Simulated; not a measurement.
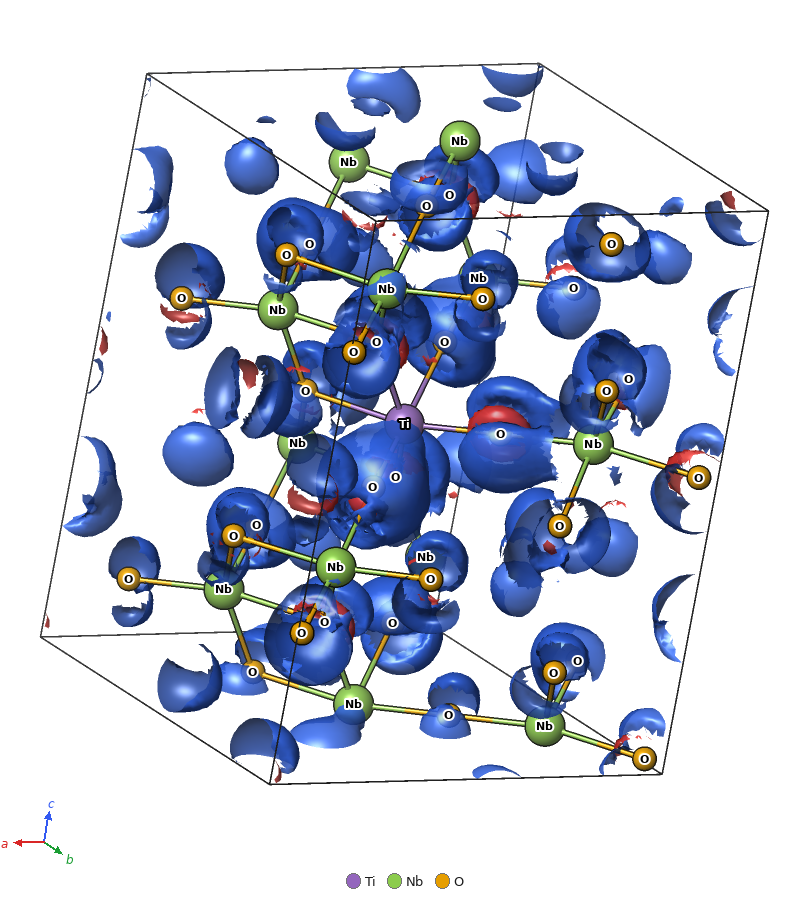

*Ti on a niobium site in Nb2O5 (42-site supercell, charge −1 at the neutral defect's positions). Change of density from the neutral defect, for each electron added, positive where density is gained: blue surfaces at +0.003 and red ones at −0.003 1/Å³, in the supercell (defect at the centre) seen at an oblique angle (the regions close to the nuclei are left out). Cores are masked to 1.0 Å (Ti), 1.0 Å (Nb) and 0.6 Å (O).*

Host space group C2/m; k mesh 2×2×1, Gaussian smearing of 0.05 eV; spin-polarised; the charge is compensated by a uniform background, with no correction for the cell's size. The host cell comes from a database of computed structures, not from a measurement. Periodic copies of the defect are only 7.8 Å apart, so its states may overlap. The defect started at one place with small seeded moments; other sites and spin states weren't tried.

All numbers below come from DFT PBE, scalar-relativistic, plane waves, PAW.

In a PAW calculation such maps are meaningful between the atoms, not at the nuclei.

Question: Where does the charge come from or go?

Answer: The map is the change of the whole density, so it holds the host's screening as well as the carrier: about 10 % of it stands above the even share that like atoms far from the site hold, and about 20 % lies on the seven atoms within 2.3 Å of the site, out of 42.
- Shares are sums over atomic cells sized by the Bader volumes.
- Neither charge state keeps a moment in this calculation; in the one with an odd electron count both spins share partly filled bands, which isn't shown to be the ground state.
- The neutral cell has no gap at its Fermi level: its highest electrons sit in a partly filled band, so moments needn't be whole; PBE's narrow gaps, its spreading of carriers and the small cell can add to this.

Timing: 4 timed runs behind this (inputs of 42 atoms) took 7.5 s to 3.4 min of wall time each, on 4 threads of Arm Neoverse V2. Launch command: `dft run input.yaml --threads 4 --pin off --max-ram 10240MiB --backend cpu --events-out ev --progress --plain --runs-dir out`. The machines were shared, and the program was a development build.
